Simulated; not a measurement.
## Electronic structure of TiAl15O24 (cell charge +1, with a compensating background) (cell with a defect) in real space

Input

```
crystal:
  lattice:
    - [-4.7738611996, -2.7561900487, 4.3382850848]
    - [4.7738611996, -2.7561900487, 4.3382850848]
    - [0.0, 5.5123800973, 4.3382850848]
  atoms:
    - { symbol: Ti, position: [0.1447651998, 0.1447651998, 0.1447651998] }
    - { symbol: Al, position: [0.6478120297, 0.6474451555, 0.1472434256] }
    - { symbol: Al, position: [0.6474451555, 0.1472434256, 0.6478120297] }
    - { symbol: Al, position: [0.1472434256, 0.6478120297, 0.6474451555] }
    - { symbol: Al, position: [0.3535339122, 0.3535339122, 0.3535339122] }
    - { symbol: Al, position: [0.8490424969, 0.8498678032, 0.3540450551] }
    - { symbol: Al, position: [0.8498678032, 0.3540450551, 0.8490424969] }
    - { symbol: Al, position: [0.3540450551, 0.8490424969, 0.8498678032] }
    - { symbol: Al, position: [0.6482789588, 0.6482789588, 0.6482789588] }
    - { symbol: Al, position: [0.1491824313, 0.1474214614, 0.6469958514] }
    - { symbol: Al, position: [0.1474214614, 0.6469958514, 0.1491824313] }
    - { symbol: Al, position: [0.6469958514, 0.1491824313, 0.1474214614] }
    - { symbol: Al, position: [0.85212783, 0.85212783, 0.85212783] }
    - { symbol: Al, position: [0.3532798644, 0.3536948698, 0.8492490127] }
    - { symbol: Al, position: [0.3536948698, 0.8492490127, 0.3532798644] }
    - { symbol: Al, position: [0.8492490127, 0.3532798644, 0.3536948698] }
    - { symbol: O, position: [0.4034619421, 0.59804688, 0.7491266983] }
    - { symbol: O, position: [0.9036177783, 0.0973495072, 0.7509572397] }
    - { symbol: O, position: [0.9014877816, 0.5953051392, 0.2494269435] }
    - { symbol: O, position: [0.408899128, 0.0951482386, 0.2565972955] }
    - { symbol: O, position: [0.4045802352, 0.2519165934, 0.5952782037] }
    - { symbol: O, position: [0.9024111192, 0.7486657295, 0.5982240047] }
    - { symbol: O, position: [0.8894084557, 0.257783871, 0.0948908122] }
    - { symbol: O, position: [0.4035439981, 0.7526003433, 0.0972867043] }
    - { symbol: O, position: [0.59804688, 0.7491266983, 0.4034619421] }
    - { symbol: O, position: [0.0951482386, 0.2565972955, 0.408899128] }
    - { symbol: O, position: [0.0973495072, 0.7509572397, 0.9036177783] }
    - { symbol: O, position: [0.5953051392, 0.2494269435, 0.9014877816] }
    - { symbol: O, position: [0.7491266983, 0.4034619421, 0.59804688] }
    - { symbol: O, position: [0.2494269435, 0.9014877816, 0.5953051392] }
    - { symbol: O, position: [0.2565972955, 0.408899128, 0.0951482386] }
    - { symbol: O, position: [0.7509572397, 0.9036177783, 0.0973495072] }
    - { symbol: O, position: [0.2519165934, 0.5952782037, 0.4045802352] }
    - { symbol: O, position: [0.7526003433, 0.0972867043, 0.4035439981] }
    - { symbol: O, position: [0.7486657295, 0.5982240047, 0.9024111192] }
    - { symbol: O, position: [0.257783871, 0.0948908122, 0.8894084557] }
    - { symbol: O, position: [0.5952782037, 0.4045802352, 0.2519165934] }
    - { symbol: O, position: [0.0948908122, 0.8894084557, 0.257783871] }
    - { symbol: O, position: [0.0972867043, 0.4035439981, 0.7526003433] }
    - { symbol: O, position: [0.5982240047, 0.9024111192, 0.7486657295] }
  host:
    lattice:
      - [2.3869305998, 1.3780950243, 4.3382850848]
      - [-2.3869305998, 1.3780950243, 4.3382850848]
      - [0.0, -2.7561900487, 4.3382850848]
    atoms:
      - { symbol: Al, position: [0.1479209713, 0.1479209713, 0.1479209713] }
      - { symbol: Al, position: [0.3520790287, 0.3520790287, 0.3520790287] }
      - { symbol: Al, position: [0.6479209713, 0.6479209713, 0.6479209713] }
      - { symbol: Al, position: [0.8520790287, 0.8520790287, 0.8520790287] }
      - { symbol: O, position: [0.944140145, 0.555859855, 0.25] }
      - { symbol: O, position: [0.444140145, 0.75, 0.055859855] }
      - { symbol: O, position: [0.555859855, 0.25, 0.944140145] }
      - { symbol: O, position: [0.25, 0.944140145, 0.555859855] }
      - { symbol: O, position: [0.75, 0.055859855, 0.444140145] }
      - { symbol: O, position: [0.055859855, 0.444140145, 0.75] }
total_charge: 1
basis:
  ecutwfc: 420
  xc_grid: 2
kpoints:
  mp_grid: { grid: [2, 2, 2], shift: [0.5, 0.5, 0.5] }
hamiltonian:
  xc: pbesol
scf:
  occupations: { method: gaussian, width: 0.02 }
output:
  forces: true
  stress: false
  eigenvalues: true
  charged_corrections:
    defect_position: [0.14792097, 0.14792097, 0.14792097]
    epsilon: [[9.717, 0.0, 0.0], [0.0, 9.717, 0.0], [0.0, 0.0, 11.8055]]
  write_density: true
  write_potential: true
  elf: true
  volumetric_format: npy
relax:
  adjacent_minimum: "off"
  f_tol: 0.03
  max_steps: 40
```

Launched as:

```sh
dft run input.yaml --threads 8 --pin off --max-ram 16384MiB --backend cpu --events-out ev --progress --plain --runs-dir out
```

The fields are those of the run's last geometry, not of the input's.

Computed without spin polarisation.

Theory: DFT PBEsol, scalar-relativistic, plane waves, PAW.

The density is the valence pseudo-density of a PAW calculation; it isn't the true density close to the nuclei.

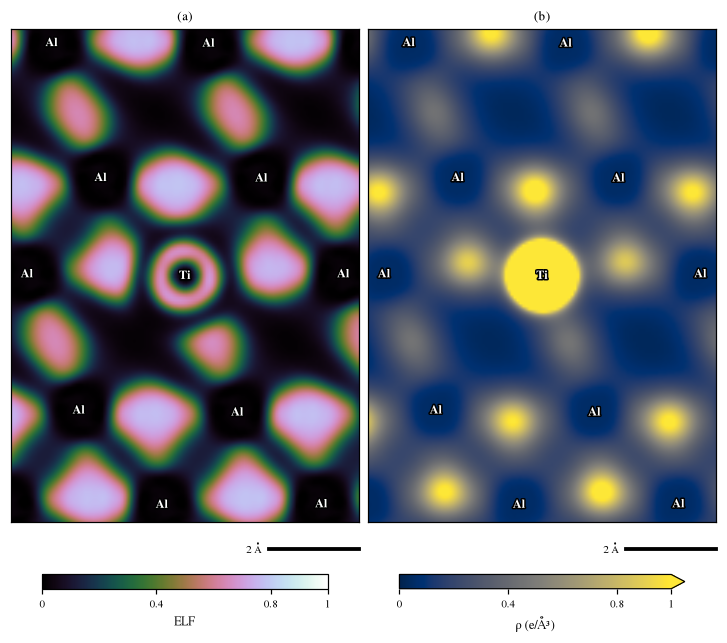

Figure 1. (a) ELF; (b) valence charge density (pseudo) on the (011̄) plane of the calculation cell.

> Read the bonding off the picture.

Atoms in the plane: Ti and Al.
Atoms just off the plane (O, 0.7 Å away) can leave unmarked features too.
Between the atoms the lowest density in this plane is 0.03 e/Å³.
The features right at Ti lie inside the PAW spheres, where the map follows smoothed inner orbitals and isn't to be read closely.

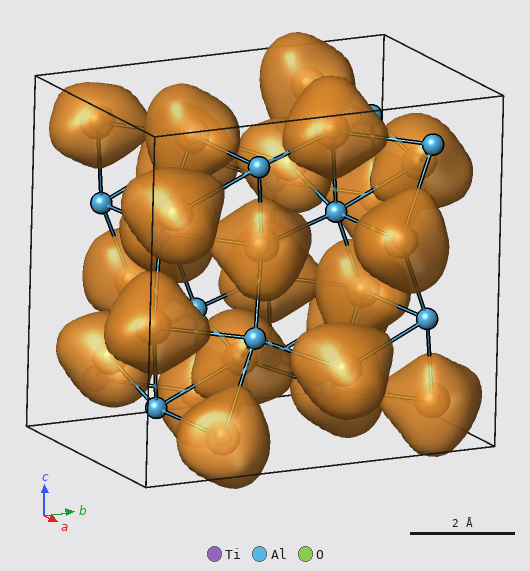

Figure 2. Isosurface of the ELF at 0.65 (orange), seen slightly off an axis. Core shells and regions of very low density are left out. Sticks mark near contacts.

> Describe the localisation domains.

At this value the surface marks out 24 regions on O in which the atom's valence shell and bonds are merged, counted in one cell of 40 atoms. Regions shared between cells count once.


Al–O (1.83 Å): the ELF peaks at about 0.85 in the valence shell of O, 0.7 Å from its nucleus, and is about 0.85 at the midpoint. Ti–O (1.87 Å): the ELF peaks at about 0.85 in the valence shell of O, 0.6 Å from its nucleus, and is about 0.25 at the midpoint (no localised pair shows between them).

> Does the calculation make it a metal, or give it a gap?

It is gapped, with a Kohn–Sham gap of 3.6 eV on the k-point mesh (the band edges may lie off the mesh, which would make the gap smaller).

The PBEsol relaxation behind this (40 atoms in its input) took 19 s on 8 threads of Arm Neoverse V1, with a peak memory of 0.82 GiB. The machine was shared, so the time is rough. The program was a development build.
